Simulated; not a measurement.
Geometry relaxation of TiSi6 (part 1 of 3)

TiSi6 (slab, 7 atoms in the cell), computed with DFT PBEsol, scalar-relativistic, plane waves, PAW, spin-polarised.

The structure derives from a Materials Project entry. The input holds or restrains some coordinates. It belongs to a series of runs on one base structure; here: Ti put at a bridge Si-Si site. Figures and captions count atoms from 1; the log counts them from 0 in places.

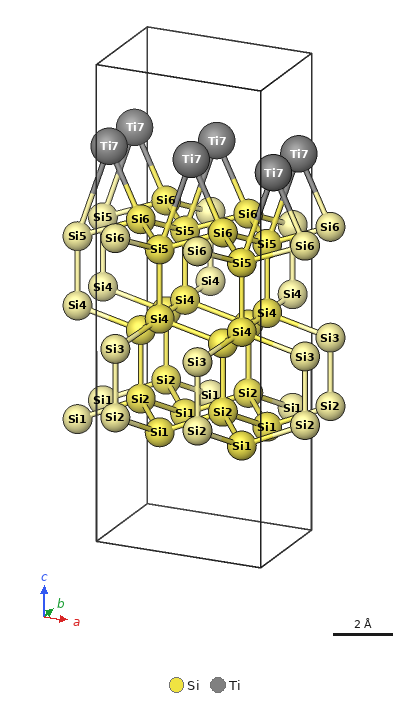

Figure 1. The starting structure (ball-and-stick view of the 2 × 2 repeat of the cell, with the vacuum cut short, seen slightly off an axis; neighbours outside the cell are drawn fainter; atoms are numbered from 1 in the order of the input). An atom can appear more than once, as a periodic image. Near neighbours in the periodic cell (some may lie outside the picture): Si has 3 Si at 2.35 Å; Si has 4 Si at 2.34 to 2.39 Å; Si has 4 Si at 2.31 to 2.39 Å and 1 Ti at 3.34 Å; Si has 3 Si at 2.31 Å and 1 Ti at 2.71 Å; Ti has 2 Si at 2.71 to 3.34 Å.

### Input
```yaml
crystal:
  lattice:
    - [3.824888353, 0.0, 0.0]
    - [-1.9124441765, 3.3124504803, 0.0]
    - [0.0, 0.0, 26.1211317404]
  atoms:
    - { symbol: Si, position: [0.6666666667, 0.3333333333, 0.3254070339] }
    - { symbol: Si, position: [0.3333333333, 0.6666666667, 0.3559122529] }
    - { symbol: Si, position: [0.3333333333, 0.6666666667, 0.44646421] }
    - { symbol: Si, position: [0.6666666667, 0.3333333333, 0.4756407795] }
    - { symbol: Si, position: [0.6666666667, 0.3333333333, 0.5672640833] }
    - { symbol: Si, position: [0.3333333333, 0.6666666667, 0.5929366605] }
    - { symbol: Ti, position: [0.0, 0.5, 0.687878948], spin: 2.0 }
basis:
  ecutwfc: 420
kpoints:
  mp_grid: { grid: [9, 9, 1] }
hamiltonian:
  xc: pbesol
scf:
  occupations: { method: gaussian, width: 0.05 }
output:
  forces: true
  eigenvalues: true
  populations: true
  write_density: true
  write_potential: true
  elf: true
  volumetric_format: npy
magnetization:
  spin_polarized: true
relax:
  adjacent_minimum: "off"
  f_tol: 0.03
  max_steps: 70
  constraints: [{ sites: [0, 1, 2] }]
efield:
  axis: 3
  dipole_correction: true
  ramp_width: 0.04
```

Machine: 1 thread of Intel Xeon (Sapphire Rapids), 64 GiB of memory available, shared host.

Run as:
```bash
dft run input.yaml --threads 1 --pin off --max-ram 2560MiB --backend cpu --events-out ev --progress --plain --runs-dir out
```

### The program's output
```
Engine: dft, x86_64-unknown-linux-gnu
Pseudopotentials: kind: paw
Pseudopotential: Si, paw, valence charge 4, recommended cutoff 420 eV (normal), Si.paw
Pseudopotential: Ti, paw, valence charge 12, recommended cutoff 420 eV (normal), Ti.paw
Functional definition: PBEsol
  exchange = pbesol_x
  correlation = pbesol_c
Crystal: 7 atoms, lattice volume = 330.948 Å³
Basis set: ecut = 420 eV, 6459 PW (Γ), exchange–correlation on 54×54×360 points (8 copies of the dense FFT grid, shifted against one another)
Bands: 26, of which v1, the nominal top of the filled ones, is band 18 counted from 1 (17 counted from 0)
Symmetry: 2 space group operations
k-points: 25 of 81 (time reversal used)
Non-local potential: Si, projectors of the file, l = 0: 2, l = 1: 2, l = 2: 2
Non-local potential: Ti, projectors of the file, l = 0: 3, l = 1: 2, l = 2: 3, l = 3: 1
PAW form: soft (Blöchl's): semilocal exchange-correlation on the pseudo side does not see the compensation charge
PAW frozen core: Si, regenerated for the run's functional, and the local potential with it (the file was generated under x = pbe(κ = 0.804, μ = 0.2195149727645171), c = pbe(β = 0.06672455060314922))
PAW frozen core: Ti, regenerated for the run's functional, and the local potential with it (the file was generated under x = pbe(κ = 0.804, μ = 0.2195149727645171), c = pbe(β = 0.06672455060314922))
PAW one-centre angular grid: Si, 110 points (default); XC on 64 Gauss nodes
PAW one-centre angular grid: Ti, 590 points (default); XC on 64 Gauss nodes
Initial density: superposition of atomic densities (neutral atoms: chi_scale 0, normalization atom)
Starting moments: Σ|m| = 2 μB on 1 of 7 sites
Initial wavefunctions: pseudopotential atomic-orbital guess
Functional: x = pbesol(κ = 0.804, μ = 0.12345679012345678), c = pbesol(β = 0.046)
SCF iter   1: F=—  HF=-6199.666424 eV  |F-HF|=—  |Δ(HF+E_count)|=         —  Δρ=1.85e-2 (↑1.85e-2 ↓1.47e-2)  dr2=2.94e1  dr2_m=1.04e-1  M=1.983 μB ∫|m|=2.087 μB  β_m=1.00  ethr=3.10e-3  p=-0.000 e·Å  D=-1.02e-6 V/Å  ΔV_dip=0.00 eV  dr2_dipole=1.64e1  V_vac-E_F(+/−)=6.06/6.06 eV  ⟨swp⟩=9.1  Hψ=8438  notcnv=0
Mixer restart at iter 1: flushing history
efield: sawtooth ramp at fractional position 0.9866 (placed from the atoms, in the widest stretch of the axis that holds none; the zero of the levels goes with the place), width 0.0400; the density the first Hamiltonian is built on has a dipole p = -0.000 e·Å; the dipole correction subtracts the counter field D = -1.02e-6 V/Å, which shifts the + side's vacuum level by +0.00 eV against the − side's; the planar-averaged density in the ramp window peaks in size at 1.5e-6 e/Å³
preconditioner: auto → LDOS  [metal: Δε(μ)=0.008 eV  Ē_g=6.529 eV  σ=0.050 eV  W_gap=0.09  n_scr=14 (ndim 8)  ℏωp=10.8 eV  f_vac=0.462  D(μ)=5.30/eV (n_scr^D=14)]
spin=Collinear: LDOS preconditioning applied to the charge; magnetization (m = ρ↑ − ρ↓) channel mixes plain (no charge-response kernel on spin).
SCF iter   2: F=—  HF=-6198.706360 eV  |F-HF|=—  |Δ(HF+E_count)|=   9.60e-1  Δρ=1.11e-2 (↑9.93e-3 ↓1.11e-2)  dr2=6.76e0  dr2_m=1.01e-2  M=2.115 μB ∫|m|=2.384 μB  β_m=0.46  ethr=3.10e-3  p=0.059 e·Å  D=3.24e-2 V/Å  ΔV_dip=-0.85 eV  dr2_dipole=2.04e0  V_vac-E_F(+/−)=5.08/5.93 eV  ⟨swp⟩=2.1  Hψ=2083  notcnv=0  defer=86
density mixer auto → msr1: a metal under ldos (density of states about μ 1.42 of a free-electron gas's, 14 screened modes)
SCF iter   3: F=—  HF=-6198.246877 eV  |F-HF|=—  |Δ(HF+E_count)|=   4.59e-1  Δρ=6.73e-3 (↑5.94e-3 ↓6.73e-3)  dr2=3.29e0  dr2_m=7.08e-2  M=2.369 μB ∫|m|=2.664 μB  β_m=0.73  ethr=3.10e-3  p=0.114 e·Å  D=6.21e-2 V/Å  ΔV_dip=-1.62 eV  dr2_dipole=1.58e0  V_vac-E_F(+/−)=3.93/5.55 eV  ⟨swp⟩=3.0  Hψ=2079  notcnv=0  defer=104
SCF iter   4: F=—  HF=-6198.210379 eV  |F-HF|=—  |Δ(HF+E_count)|=   3.65e-2  Δρ=2.98e-3 (↑2.72e-3 ↓2.98e-3)  dr2=4.47e-1  dr2_m=9.11e-3  M=2.410 μB ∫|m|=2.641 μB  β_m=0.68  ethr=3.10e-3  p=0.077 e·Å  D=4.20e-2 V/Å  ΔV_dip=-1.10 eV  dr2_dipole=8.35e-3  V_vac-E_F(+/−)=4.25/5.34 eV  ⟨swp⟩=2.0  Hψ=1870  notcnv=0  defer=95
SCF iter   5: F=—  HF=-6198.199205 eV  |F-HF|=—  |Δ(HF+E_count)|=   1.12e-2  Δρ=1.52e-3 (↑1.52e-3 ↓1.41e-3)  dr2=2.26e-1  dr2_m=3.05e-3  M=2.471 μB ∫|m|=2.715 μB  β_m=0.84  ethr=1.24e-3  p=0.077 e·Å  D=4.19e-2 V/Å  ΔV_dip=-1.10 eV  dr2_dipole=5.62e-2  V_vac-E_F(+/−)=4.11/5.20 eV  ⟨swp⟩=2.0  Hψ=1498  notcnv=0  defer=100
SCF iter   6: F=—  HF=-6198.197226 eV  |F-HF|=—  |Δ(HF+E_count)|=         —  Δρ=9.77e-4 (↑9.77e-4 ↓5.04e-4)  dr2=4.06e-2  dr2_m=7.83e-4  M=2.518 μB ∫|m|=2.921 μB  β_m=0.84  ethr=6.29e-4  p=0.092 e·Å  D=5.05e-2 V/Å  ΔV_dip=-1.32 eV  dr2_dipole=2.48e-2  V_vac-E_F(+/−)=3.71/5.03 eV  ⟨swp⟩=2.2  Hψ=1685  notcnv=0  defer=100
SCF iter   7: F=—  HF=-6198.200743 eV  |F-HF|=—  |Δ(HF+E_count)|=   3.52e-3  Δρ=1.02e-3 (↑1.02e-3 ↓7.12e-4)  dr2=6.06e-3  dr2_m=2.07e-3  M=2.404 μB ∫|m|=3.069 μB  β_m=0.41  ethr=1.13e-4  p=0.092 e·Å  D=5.03e-2 V/Å  ΔV_dip=-1.31 eV  dr2_dipole=2.44e-3  V_vac-E_F(+/−)=3.68/4.99 eV  ⟨swp⟩=2.0  Hψ=1718  notcnv=0  defer=99
SCF iter   8: F=—  HF=-6198.221518 eV  |F-HF|=—  |Δ(HF+E_count)|=         —  Δρ=1.89e-3 (↑1.89e-3 ↓1.68e-3)  dr2=2.81e-3  dr2_m=9.41e-3  M=2.120 μB ∫|m|=3.333 μB  β_m=0.92  ethr=1.68e-5  p=0.092 e·Å  D=5.03e-2 V/Å  ΔV_dip=-1.31 eV  dr2_dipole=7.03e-4  V_vac-E_F(+/−)=3.67/4.98 eV  ⟨swp⟩=2.4  Hψ=1962  notcnv=0  defer=100
SCF iter   9: F=—  HF=-6198.245184 eV  |F-HF|=—  |Δ(HF+E_count)|=   2.37e-2  Δρ=1.48e-3 (↑1.48e-3 ↓9.17e-4)  dr2=2.00e-2  dr2_m=4.08e-3  M=2.009 μB ∫|m|=3.538 μB  β_m=0.30  ethr=7.80e-6  p=0.092 e·Å  D=5.03e-2 V/Å  ΔV_dip=-1.31 eV  dr2_dipole=1.35e-2  V_vac-E_F(+/−)=3.64/4.95 eV  ⟨swp⟩=3.4  Hψ=2778  notcnv=0  defer=100  recentre
SCF iter  10: F=—  HF=-6198.244990 eV  |F-HF|=—  |Δ(HF+E_count)|=   1.94e-4  Δρ=1.46e-3 (↑1.46e-3 ↓1.06e-3)  dr2=1.91e-2  dr2_m=4.28e-3  M=2.015 μB ∫|m|=3.531 μB  β_m=0.19  ethr=7.80e-6  p=0.092 e·Å  D=5.04e-2 V/Å  ΔV_dip=-1.32 eV  dr2_dipole=1.37e-2  V_vac-E_F(+/−)=3.62/4.93 eV  ⟨swp⟩=2.0  Hψ=2430  notcnv=0  defer=103
SCF iter  11: F=—  HF=-6198.253854 eV  |F-HF|=—  |Δ(HF+E_count)|=   8.86e-3  Δρ=6.78e-4 (↑6.78e-4 ↓2.65e-4)  dr2=1.78e-2  dr2_m=4.84e-4  M=2.000 μB ∫|m|=3.622 μB  β_m=0.52  ethr=7.80e-6  p=0.088 e·Å  D=4.82e-2 V/Å  ΔV_dip=-1.26 eV  dr2_dipole=1.31e-2  V_vac-E_F(+/−)=3.64/4.90 eV  ⟨swp⟩=3.0  Hψ=2349  notcnv=0  defer=105
SCF iter  12: F=—  HF=-6198.255020 eV  |F-HF|=—  |Δ(HF+E_count)|=   1.17e-3  Δρ=5.64e-4 (↑3.60e-4 ↓5.64e-4)  dr2=1.35e-2  dr2_m=5.44e-4  M=1.998 μB ∫|m|=3.686 μB  β_m=0.68  ethr=7.80e-6  p=0.085 e·Å  D=4.63e-2 V/Å  ΔV_dip=-1.21 eV  dr2_dipole=9.54e-3  V_vac-E_F(+/−)=3.64/4.85 eV  ⟨swp⟩=2.9  Hψ=2267  notcnv=0  defer=105
SCF iter  13: F=—  HF=-6198.254954 eV  |F-HF|=—  |Δ(HF+E_count)|=   6.62e-5  Δρ=4.49e-4 (↑2.75e-4 ↓4.49e-4)  dr2=6.87e-3  dr2_m=3.60e-4  M=1.999 μB ∫|m|=3.684 μB  β_m=0.80  ethr=7.80e-6  p=0.084 e·Å  D=4.62e-2 V/Å  ΔV_dip=-1.21 eV  dr2_dipole=4.73e-3  V_vac-E_F(+/−)=3.64/4.85 eV  ⟨swp⟩=1.0  Hψ=1316  notcnv=0  defer=105
SCF iter  14: F=—  HF=-6198.255355 eV  |F-HF|=—  |Δ(HF+E_count)|=   4.01e-4  Δρ=1.37e-4 (↑1.37e-4 ↓1.06e-4)  dr2=2.96e-4  dr2_m=3.63e-5  M=2.000 μB ∫|m|=3.650 μB  β_m=0.80  ethr=7.80e-6  p=0.083 e·Å  D=4.54e-2 V/Å  ΔV_dip=-1.19 eV  dr2_dipole=1.65e-4  V_vac-E_F(+/−)=3.66/4.84 eV  ⟨swp⟩=2.1  Hψ=1931  notcnv=0  defer=105
SCF iter  15: F=—  HF=-6198.255360 eV  |F-HF|=—  |Δ(HF+E_count)|=   5.68e-6  Δρ=9.87e-5 (↑8.96e-5 ↓9.87e-5)  dr2=9.66e-5  dr2_m=2.53e-5  M=1.999 μB ∫|m|=3.662 μB  β_m=0.83  ethr=8.23e-7  p=0.082 e·Å  D=4.48e-2 V/Å  ΔV_dip=-1.17 eV  dr2_dipole=7.10e-5  V_vac-E_F(+/−)=3.66/4.83 eV  ⟨swp⟩=2.2  Hψ=1988  notcnv=0  defer=105
SCF iter  16: F=—  HF=-6198.255428 eV  |F-HF|=—  |Δ(HF+E_count)|=   6.71e-5  Δρ=1.97e-5 (↑1.97e-5 ↓9.49e-6)  dr2=6.73e-6  dr2_m=3.74e-7  M=2.000 μB ∫|m|=3.652 μB  β_m=0.88  ethr=2.68e-7  p=0.082 e·Å  D=4.47e-2 V/Å  ΔV_dip=-1.17 eV  dr2_dipole=2.59e-6  V_vac-E_F(+/−)=3.66/4.83 eV  ⟨swp⟩=2.0  Hψ=1991  notcnv=0  defer=103
SCF iter  17: F=-6198.255428 eV  HF=-6198.255429 eV  |F-HF|=1.01e-6  |Δ(HF+E_count)|=   1.24e-6  Δρ=1.27e-5 (↑1.27e-5 ↓1.05e-5)  dr2=1.51e-6  dr2_m=2.90e-7  M=1.999 μB ∫|m|=3.651 μB  ethr=1.87e-8  p=0.082 e·Å  D=4.46e-2 V/Å  ΔV_dip=-1.17 eV  dr2_dipole=4.82e-7  V_vac-E_F(+/−)=3.67/4.83 eV  ⟨swp⟩=21.7  Hψ=13771  notcnv=0
SCF 1 converged in 17 iterations: F = -6198.255428 eV  dr2 = 1.51e-6
  greatest PAW one-centre occupation: 0.999 electrons in one spin orbital (limit 2), on the Ti atom at site 6 (counted from 0), in its partial waves of l = 0
relax step   1: F+E_penalty+E_count = -6198.25542775 eV  Δ(F+E_penalty+E_count) = +0.000e0 eV  max|allowed force component| = 1.463e0 eV/Å  Δτ_max = 0.0000 Å  (17 SCF iters, dr2 threshold 2.25e-5 eV, accepted)
Initial density: handed on by an earlier stage of this run
Starting moments: Σ|m| = 2 μB on 1 of 7 sites; this step starts from the density that it was given
Initial wavefunctions: those handed on with the density
iter 1 solved again at ethr=2.80e-4 eV; its pass at ethr=3.10e-3 eV (dr2=1.01e-1 eV) is discarded
SCF iter   1: F=—  HF=-6198.466794 eV  |F-HF|=—  |Δ(HF+E_count)|=         —  Δρ=5.17e-3 (↑5.17e-3 ↓4.29e-3)  dr2=1.02e-1  dr2_m=4.50e-2  M=1.999 μB ∫|m|=3.638 μB  β_m=1.00  ethr=2.80e-4  p=0.082 e·Å  D=4.47e-2 V/Å  ΔV_dip=-1.17 eV  dr2_dipole=2.46e-4  V_vac-E_F(+/−)=3.64/4.80 eV  ⟨swp⟩=1.9  Hψ=6445  notcnv=0  defer=98
efield: sawtooth ramp at fractional position 0.9866 (handed on by an earlier solve), width 0.0400; the density the first Hamiltonian is built on has a dipole p = 0.082 e·Å; the dipole correction subtracts the counter field D = 4.47e-2 V/Å, which shifts the + side's vacuum level by -1.17 eV against the − side's; the planar-averaged density in the ramp window peaks in size at 1.6e-6 e/Å³
preconditioner: auto → LDOS  [metal: Δε(μ)=0.005 eV  Ē_g=6.082 eV  σ=0.050 eV  W_gap=0.05  n_scr=14 (ndim 8)  ℏωp=10.8 eV  f_vac=0.474  D(μ)=5.75/eV (n_scr^D=14)]
spin=Collinear: LDOS preconditioning applied to the charge; magnetization (m = ρ↑ − ρ↓) channel mixes plain (no charge-response kernel on spin).
SCF iter   2: F=—  HF=-6198.509264 eV  |F-HF|=—  |Δ(HF+E_count)|=   4.25e-2  Δρ=2.40e-3 (↑2.40e-3 ↓1.83e-3)  dr2=3.97e-2  dr2_m=1.00e-3  M=1.997 μB ∫|m|=3.633 μB  β_m=0.35  ethr=2.80e-4  p=0.084 e·Å  D=4.61e-2 V/Å  ΔV_dip=-1.21 eV  dr2_dipole=7.06e-4  V_vac-E_F(+/−)=3.60/4.80 eV  ⟨swp⟩=2.4  Hψ=2491  notcnv=0  defer=103
density mixer auto → msr1: a metal under ldos (density of states about μ 1.25 of a free-electron gas's, 14 screened modes)
SCF iter   3: F=—  HF=-6198.506491 eV  |F-HF|=—  |Δ(HF+E_count)|=   2.77e-3  Δρ=1.43e-3 (↑1.38e-3 ↓1.43e-3)  dr2=1.00e-2  dr2_m=1.85e-3  M=1.995 μB ∫|m|=3.629 μB  β_m=0.67  ethr=1.10e-4  p=0.088 e·Å  D=4.79e-2 V/Å  ΔV_dip=-1.25 eV  dr2_dipole=1.10e-3  V_vac-E_F(+/−)=3.56/4.81 eV  ⟨swp⟩=2.1  Hψ=1694  notcnv=0  defer=104
SCF iter   4: F=—  HF=-6198.510758 eV  |F-HF|=—  |Δ(HF+E_count)|=   4.27e-3  Δρ=2.90e-4 (↑2.90e-4 ↓1.21e-4)  dr2=5.27e-4  dr2_m=6.37e-5  M=1.996 μB ∫|m|=3.637 μB  β_m=0.83  ethr=2.78e-5  p=0.092 e·Å  D=5.02e-2 V/Å  ΔV_dip=-1.31 eV  dr2_dipole=2.07e-4  V_vac-E_F(+/−)=3.51/4.82 eV  ⟨swp⟩=2.1  Hψ=2186  notcnv=0  defer=104
SCF iter   5: F=—  HF=-6198.511065 eV  |F-HF|=—  |Δ(HF+E_count)|=   3.07e-4  Δρ=1.10e-4 (↑1.10e-4 ↓4.91e-5)  dr2=1.20e-4  dr2_m=9.44e-6  M=1.997 μB ∫|m|=3.642 μB  β_m=0.86  ethr=1.46e-6  p=0.093 e·Å  D=5.07e-2 V/Å  ΔV_dip=-1.32 eV  dr2_dipole=4.00e-6  V_vac-E_F(+/−)=3.51/4.83 eV  ⟨swp⟩=2.2  Hψ=2109  notcnv=0  defer=104
SCF iter   6: F=-6198.511038 eV  HF=-6198.511100 eV  |F-HF|=6.24e-5  |Δ(HF+E_count)|=   3.56e-5  Δρ=8.55e-5 (↑8.55e-5 ↓2.27e-5)  dr2=6.33e-5  dr2_m=4.99e-6  M=1.997 μB ∫|m|=3.645 μB  ethr=2.78e-7  p=0.093 e·Å  D=5.10e-2 V/Å  ΔV_dip=-1.33 eV  dr2_dipole=1.29e-5  V_vac-E_F(+/−)=3.50/4.83 eV  ⟨swp⟩=18.9  Hψ=13667  notcnv=0
SCF 2 converged in 6 iterations: F = -6198.511038 eV  dr2 = 6.33e-5
relax step   2: F+E_penalty+E_count = -6198.51103782 eV  Δ(F+E_penalty+E_count) = -2.556e-1 eV  max|allowed force component| = 9.175e-1 eV/Å  Δτ_max = 0.1941 Å  (6 SCF iters, dr2 threshold 1.00e-4 eV, accepted)
[... from here on the SCF iterations and repeated set-up lines of each step are left out, up to the last step ...]
SCF 3 converged in 7 iterations: F = -6198.788420 eV  dr2 = 3.50e-6
```

Time and hardware: the PBEsol relaxation behind this (7 atoms in its input) took 8.3 min (wall time) on one thread of Intel Xeon Platinum 8488C (Sapphire Rapids). The machine was shared, so the time is rough. The program was a development build.
